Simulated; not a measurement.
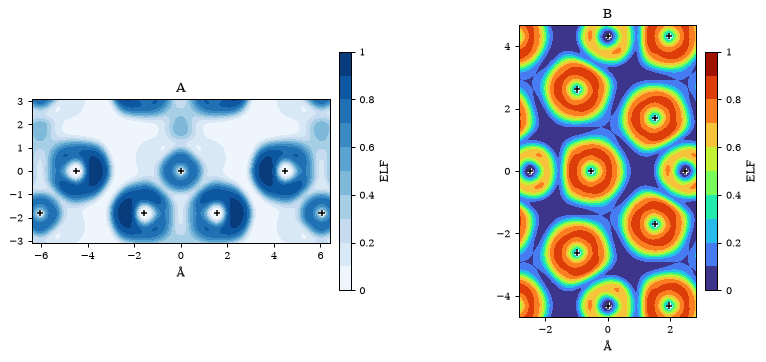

The electron localisation function of 2 systems, each on a plane through atoms (crosses mark nuclei in the plane).

Method: DFT r2SCAN, scalar-relativistic, plane waves, PAW.

System 1: MoS₂, the (110) plane of the conventional cell. Space group P6₃/mmc; a cell that goes back to a database of computed crystals (as listed there, or changed since), not necessarily the ambient phase; computed pressure about 3 GPa in this cell; the program warned that a starting moment wasn't kept; spin-polarised, but the moments vanished.

```cif
data_structure
_symmetry_space_group_name_H-M 'P 1'
_symmetry_Int_Tables_number 1
_cell_length_a 3.1492
_cell_length_b 3.1492
_cell_length_c 12.0927
_cell_angle_alpha 90.000
_cell_angle_beta 90.000
_cell_angle_gamma 120.000
_cell_volume 103.86
loop_
_atom_site_label
_atom_site_type_symbol
_atom_site_fract_x
_atom_site_fract_y
_atom_site_fract_z
_atom_site_occupancy
Mo1 Mo 0.66667 0.33333 0.24990 1
Mo2 Mo 0.33333 0.66667 0.75010 1
S1 S 0.33333 0.66667 0.37939 1
S2 S 0.66667 0.33333 0.87959 1
S3 S 0.33333 0.66667 0.12041 1
S4 S 0.66667 0.33333 0.62061 1
```

System 2: TiO, the (001) plane of the conventional cell. Space group P-62m; a cell that goes back to a database of computed crystals (as listed there, or changed since), not necessarily the ambient phase; computed without spin polarisation.

```cif
data_structure
_symmetry_space_group_name_H-M 'P 1'
_symmetry_Int_Tables_number 1
_cell_length_a 4.9796
_cell_length_b 4.9796
_cell_length_c 2.8660
_cell_angle_alpha 90.000
_cell_angle_beta 90.000
_cell_angle_gamma 120.000
_cell_volume 61.54
loop_
_atom_site_label
_atom_site_type_symbol
_atom_site_fract_x
_atom_site_fract_y
_atom_site_fract_z
_atom_site_occupancy
Ti1 Ti 0.66667 0.33333 0.50000 1
Ti2 Ti 0.33333 0.66667 0.50000 1
Ti3 Ti 0.00000 0.00000 0.00000 1
O1 O 0.60573 0.60573 0.00000 1
O2 O 0.39427 0.00000 0.00000 1
O3 O 0.00000 0.39427 0.00000 1
```

Question: Match each panel to its system.

Answer: Panel A is system 1, MoS₂: the plane holds Mo and S. Mo–S (2.40 Å): the ELF peaks at about 0.85 in the valence shell of S, 0.8 Å from its nucleus, and is about 0.45 at the midpoint. Panel B is system 2, TiO: the plane holds Ti and O. Ti–O (1.96 Å): the ELF peaks at about 0.85 in the valence shell of O, 0.6 Å from its nucleus, and is about 0.20 at the midpoint; no shared electron pair shows on this line.

Wall times with 6 atoms in the input: r2SCAN single point, 2.2 min on one thread of AMD EPYC 9R45 (Zen 5); r2SCAN cell relaxation, 2.7 min on one thread of Intel Xeon Platinum 8259CL (Skylake/Cascade Lake). Launch command: `dft run input.yaml --threads 1 --pin off --max-ram 2560MiB --backend cpu --events-out ev --progress --plain --runs-dir out`. Each time covers all that its run computed. The hosts were shared, and the program was a development build.
